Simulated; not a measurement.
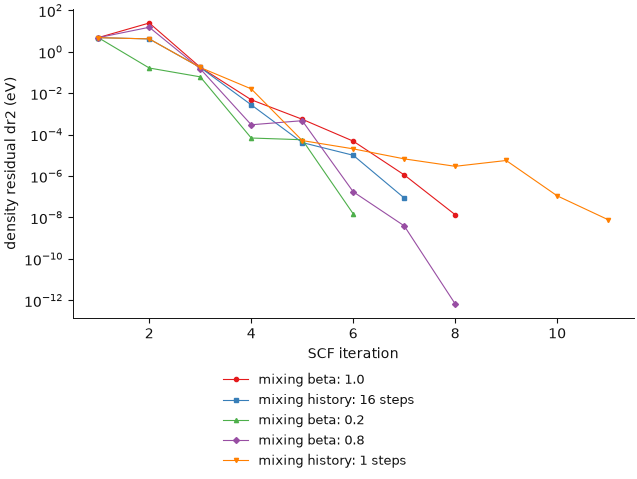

The same cell was run with different SCF settings; each curve is one run.
System: Cu (I4/mmm, 1 atom in the cell).
Method: DFT PBE, scalar-relativistic, plane waves, PAW; cutoff 420 eV, 20×20×20 k-mesh, Gaussian smearing of 0.1 eV.

**How did each run end?**

“mixing beta: 0.2” converged in 6 iterations. “mixing history: 16 steps” converged in 7 iterations. “mixing beta: 1.0” converged in 8 iterations. “mixing beta: 0.8” converged in 8 iterations. “mixing history: 1 steps” converged in 11 iterations.

The converged runs agree in energy within 1 meV per atom.

Cost: 5 timed runs behind this (PBE single point) took 15 to 19 s of wall time each (median 16 s), on one thread of Intel Xeon at 2.5 GHz (Skylake/Cascade Lake). The hosts were shared, so the times are rough. The program was a development build.
